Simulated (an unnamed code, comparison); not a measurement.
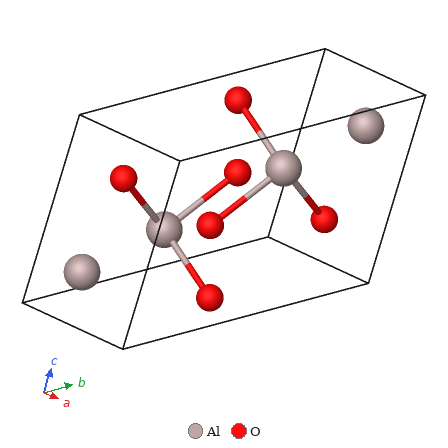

System: Al₂O₃ (corundum), space group R-3c (No. 167). The picture shows the cell.

Structure:
```yaml
crystal:
  lattice:
    - [2.38025, 1.37424, 4.33187]
    - [-2.38025, 1.37424, 4.33187]
    - [0.00000, -2.74848, 4.33187]
  atoms:
    - { symbol: Al, position: [0.35216, 0.35216, 0.35216] }
    - { symbol: Al, position: [0.14784, 0.14784, 0.14784] }
    - { symbol: Al, position: [0.64784, 0.64784, 0.64784] }
    - { symbol: Al, position: [0.85216, 0.85216, 0.85216] }
    - { symbol: O, position: [0.55668, 0.94332, 0.25000] }
    - { symbol: O, position: [0.25000, 0.55668, 0.94332] }
    - { symbol: O, position: [0.94332, 0.25000, 0.55668] }
    - { symbol: O, position: [0.44332, 0.05668, 0.75000] }
    - { symbol: O, position: [0.75000, 0.44332, 0.05668] }
    - { symbol: O, position: [0.05668, 0.75000, 0.44332] }
```

Computed with the unnamed code: density functional and related methods for the ideal system with static nuclei, beside a published experiment.

- method: PBEsol
- wave cutoff: 420 eV
- k mesh: 6x6x6

The measurement: infrared reflectance with oscillator fit; bulk crystal.

Where a cell is printed it is the start; the values come from the cell relaxed at the level named.

What does the calculation give for the comparison of calculated and measured values of the phonon frequency? The cases: Eu no.1; Eu no.1 (LO); Eu no.2; Eu no.2 (LO); Eu no.3; Eu no.3 (LO); Eu no.4; Eu no.4 (LO).

The mean deviation, computed less measured, is −16.3 cm⁻¹ and the mean absolute deviation 16.3 cm⁻¹; every computed value is too low. The largest miss is that of Eu no.4 (LO): 877.8 computed against 906.0 cm⁻¹ measured. The values, computed (measured): Eu no.1 376.6 (385.0); Eu no.1 (LO) 378.7 (388.0); Eu no.2 425.0 (440.0); Eu no.2 (LO) 463.6 (481.0); Eu no.3 556.4 (570.0); Eu no.3 (LO) 609.4 (629.0); Eu no.4 614.0 (633.0); Eu no.4 (LO) 877.8 (906.0).

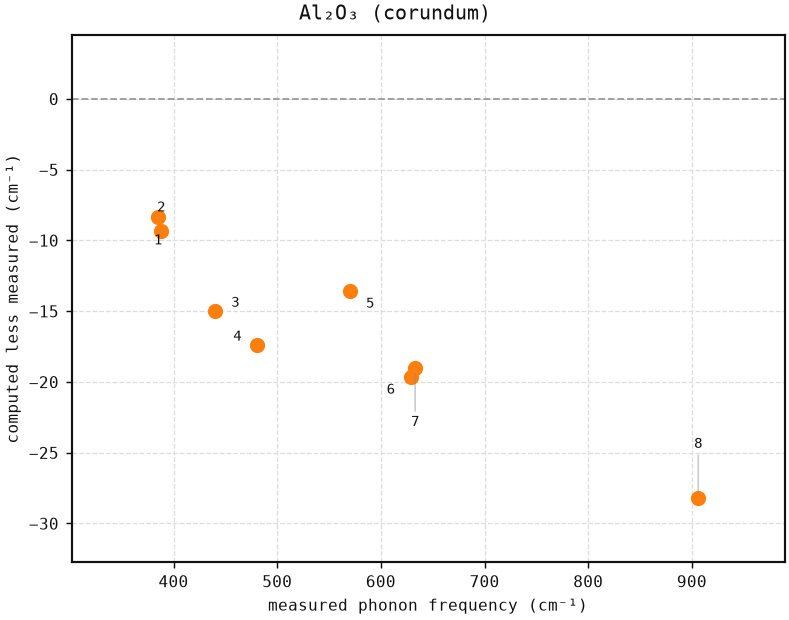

The deviations are plotted against the measured values. Points: 1 = Eu no.1; 2 = Eu no.1 (LO); 3 = Eu no.2; 4 = Eu no.2 (LO); 5 = Eu no.3; 6 = Eu no.3 (LO); 7 = Eu no.4; 8 = Eu no.4 (LO).

Note: about the measurement of Eu no.1: fit to r-plane substrate reflectance at 45° p-polarization; weak mode, TO-LO splitting smaller than the damping; same symmetry and rank, transverse mode with dipole perpendicular to c; weak in both; about the measurement of Eu no.1 (LO): fit to r-plane substrate reflectance at 45° p-polarization; weak mode, TO-LO splitting smaller than the damping; same symmetry and rank, longitudinal partner; small TO-LO splitting in both; about the measurement of Eu no.2: oscillator fit to r-plane substrate reflectance at 45° p-polarization; same symmetry and rank, transverse mode with dipole perpendicular to c; about the measurement of Eu no.2 (LO): oscillator fit to r-plane substrate reflectance at 45° p-polarization; same symmetry and rank, longitudinal level with dipole perpendicular to c; about the measurement of Eu no.3: oscillator fit to r-plane substrate reflectance at 45° p-polarization; same symmetry and rank, transverse mode with dipole perpendicular to c; about the measurement of Eu no.3 (LO): oscillator fit to r-plane substrate reflectance at 45° p-polarization; same symmetry and rank, longitudinal level with dipole perpendicular to c; about the measurement of Eu no.4: oscillator fit to r-plane substrate reflectance at 45° p-polarization; same symmetry and rank, transverse mode with dipole perpendicular to c; about the measurement of Eu no.4 (LO): oscillator fit to r-plane substrate reflectance at 45° p-polarization; same symmetry and rank, longitudinal level with dipole perpendicular to c.

Notes kept with the whole set of runs made for this paper; some concern runs or levels that aren't shown here:
- Warning in the output of PBE, cutoff lowered to 240 eV gamma on 6×6×6: Warning: basis.ecutwfc = 240 eV is below the records' recommended 420 eV, and the density's cutoff is lower with it unless basis.ecutrho_ratio is high enough to keep the records' density cutoff: compare with a run at a higher cutoff
- Warning in the output of PBE, coarse k mesh gamma on 3×3×3: WARN: field response: ε∞ stands inside a basis, on 4×4×4 points; the force constants stand on the 3×3×3 k-mesh, whose period is 13.34 times the interband length at k = (0.0000, 0.0000, 0.0000), direct gap 5.851 eV, under 14: take them and everything formed from them as unconverged, and compare with a denser kpoints.mp_grid
- The levels marked 'coarse k mesh' or 'cutoff lowered' are unconverged on purpose, to show what the saving costs.
- The runs used are flagged as follows: the cutoff lies below the one recommended for the datasets (PBE, cutoff lowered to 240 eV gamma on 6×6×6); the k mesh is coarse for the response to a field (PBE, coarse k mesh gamma on 3×3×3).

Time and hardware: 14 of the runs behind this (unnamed code) needed 4.2 s to 9 min of wall time each (median 36 s), on 1 to 4 threads of various Arm Neoverse and Intel Xeon processors. For example: PBEsol cell relaxation (10 atoms), 6.8 s on 2 threads; PBE+D3(BJ) cell relaxation (10 atoms), 12 s on 4 threads; PBE cell relaxation (3 runs, 10 atoms), 4.2 to 44 s each on 1 to 2 threads; PBE phonon run (3 runs), 83 s to 9 min each on 1 to 2 threads; PBEsol phonon run, 8.9 min on 2 threads. Launch command of the longest: `dft run input.yaml --threads 2 --pin off --max-ram 5120MiB --backend cpu --events-out ev --progress --plain --runs-dir out`. Each time covers all that its run computed. The hosts were shared, so the times are rough. The unnamed code was a development build.
